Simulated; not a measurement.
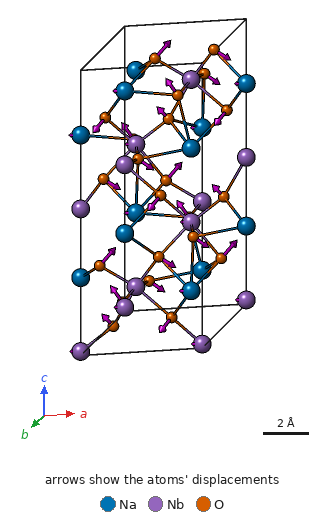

Lattice vibrations of crystalline NaNbO$_{3}$, space group R3c (No. 161), at the zone centre. The optical levels lie at 92 (×2), 140, 146, 183 (×4), 184, 230 (×2), 242, 248 (×2), 263, 294 (×2), 336, 402, 407 (×2), 536 (×2), 599, 631 (×2), 882 cm⁻¹. One mode is drawn. The purple arrows are the displacements of the atoms (eigenvector over the root of the mass), of arbitrary overall length and sign. Style: ball-and-stick. Shown: the conventional cell (3 times the calculation's cell), from a free direction. Lengths and directions refer to the drawn axes.

The calculation used an electronic-structure code, DFT PBE, scalar-relativistic, plane waves, PAW. (plane-wave cutoff 420 eV; k-point mesh 6 × 6 × 6; occupations gaussian; smearing width 0.05 eV; no spin polarisation)

Frequencies are those without the non-analytic (LO–TO) term.

Question: Which of these frequencies is the drawn mode's?

Answer: The level at 92 cm⁻¹. This is the E mode (doubly degenerate; one member of the set is drawn), the lowest optical level, infrared- and Raman-active by symmetry. The kinetic energy is shared as O 89 %, Nb 8 %, Na 3 %.

Cost: the PBE phonon run behind this took 5.5 min on 2 threads of Arm Neoverse V1, with a peak memory of 0.78 GiB. Launch command: `dft run input.yaml --threads 2 --pin off --max-ram 5120MiB --backend cpu --events-out ev --progress --plain --runs-dir out`. The host was shared, and the program was a development build.
